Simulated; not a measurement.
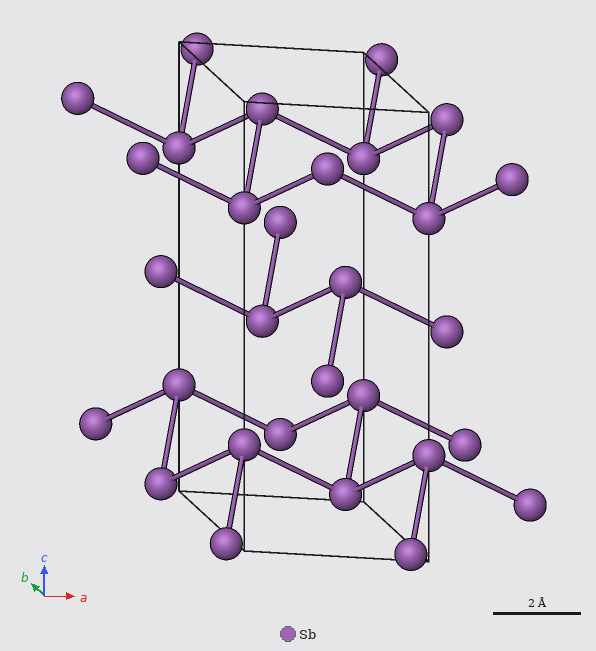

View slightly off an axis, drawn as a ball-and-stick model. One conventional unit cell is framed, with atoms on its boundary repeated. Every bond is drawn to its end, so some atoms lie outside the box.

Sb, α-arsenic (A7) type, space group R-3m (No. 166), a = 4.323 Å, b = 4.323 Å, c = 11.039 Å, α = 90.00°, β = 90.00°, γ = 120.00°. The structure comes from a structure as deposited in the Crystallography Open Database. Earlier steps of the study may have refined or changed the cell and positions. The program was used for an electronic-structure calculation on it.

This one geometry was computed with an electronic-structure code (DFT, plane waves, PAW) at four levels of theory: PBE+D3(BJ), PBEsol, PBE+D3(BJ) with spin-orbit coupling and r2SCAN.

Which level gives the highest pressure at this volume, and what does that say about its equilibrium volume?

Answer. Highest: r2SCAN (1.6 GPa), which points to the largest equilibrium volume. Lowest, with the smallest volume: PBE+D3(BJ) (0.0 GPa), PBEsol (0.0 GPa) and PBE+D3(BJ) with spin-orbit coupling (0.1 GPa). Levels within 0.5 GPa of each other can't be told apart.

How does the band gap change with the level of theory?

Answer. All levels give a metal.

Collect the results in a table.

Answer.
| level | cutoff (eV) | k-mesh of the run's cell | gap (eV) | pressure (GPa) |
| --- | --- | --- | --- | --- |
| PBE+D3(BJ) | 420 | 12×12×12 | metal | 0.0 |
| PBEsol | 420 | 12×12×12 | metal | 0.0 |
| PBE+D3(BJ) with spin-orbit coupling | 420 | 12×12×12 | metal | 0.1 |
| r2SCAN | 500 | 12×12×12 | metal | 1.6 |

Gaps are taken on the k-mesh, the band path or extra points of each run.

Wall times with 2 atoms in the input: PBE+D3(BJ) single point, 47 s; PBEsol single point, 48 s; r2SCAN single point, 95 s; PBE+D3(BJ) single point with spin-orbit coupling, 2.1 min. They ran on one thread of Arm Neoverse V2. Launch command: `dft run input.yaml --threads 1 --pin off --max-ram 2560MiB --backend cpu --events-out ev --progress --plain --runs-dir out`. The times give a sense of scale, and aren't a controlled comparison. The hosts were shared with other jobs. The program was a development build.
